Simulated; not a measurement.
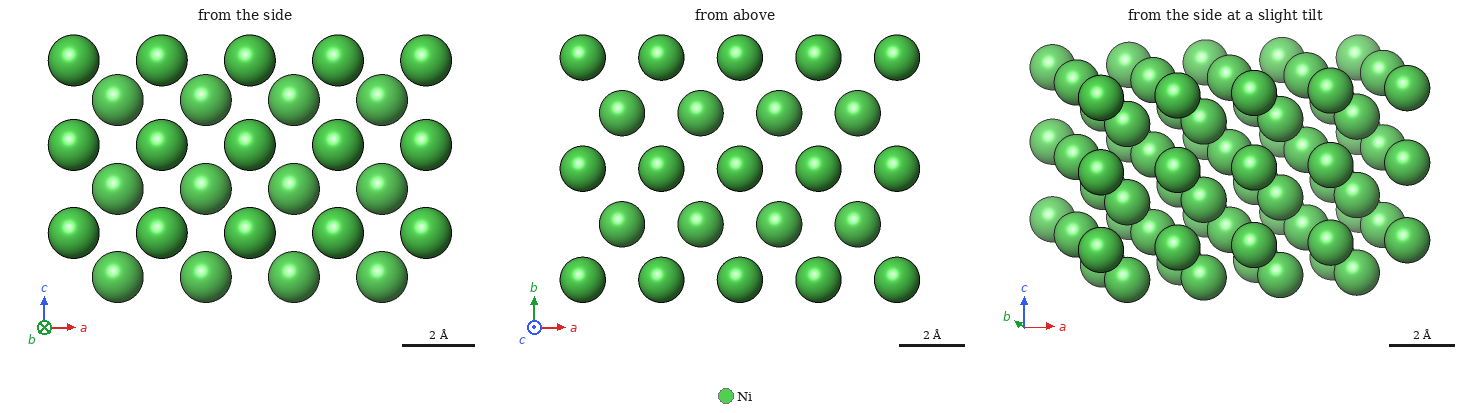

A spheres-only picture of a periodic slab, seen from the side, from above and from the side at a slight tilt. The surface normal points up in side views; the vacuum is left out. 4×2 cells are drawn in the plane, with atoms at the edges repeated.

The cell holds 6 Ni. The slab was cut from bulk Ni (Fm-3m).

**What is the slab's thickness, atom centre to atom centre?**

About 6 Å from the lowest to the highest atom.

**Name the atomic layers in order from the top face down.**

Six planes: Ni / Ni / Ni / Ni / Ni / Ni.

**What facet is shown?**

(1 1 0).

Setup: DFT PBEsol, scalar-relativistic, plane waves, PAW; a 420 eV plane-wave basis, k-mesh 12×8×1, Gaussian smearing of 0.1 eV, collinear spins.

**What work functions does the calculation give?**

4.59 eV on both faces.

Its origin is a structure based on an entry of the Crystallography Open Database, from which, or from its relaxed cell, a slab was cut. The atoms were relaxed in a fixed cell with DFT PBEsol, scalar-relativistic, plane waves, PAW, but for three held in place.

Some atoms or directions were held in place while the rest relaxed, and force components of up to 0.7 eV/Å remain.

Time and hardware: a run of the PBEsol relaxation behind this (6 atoms in its input) took 4.9 min of wall time on 2 threads of Arm Neoverse V2, with a peak memory of 0.91 GiB. The command was `dft run input.yaml --threads 2 --pin off --max-ram 5120MiB --backend cpu --events-out ev --progress --plain --runs-dir out`. The host was shared with other jobs. The program was a development build.
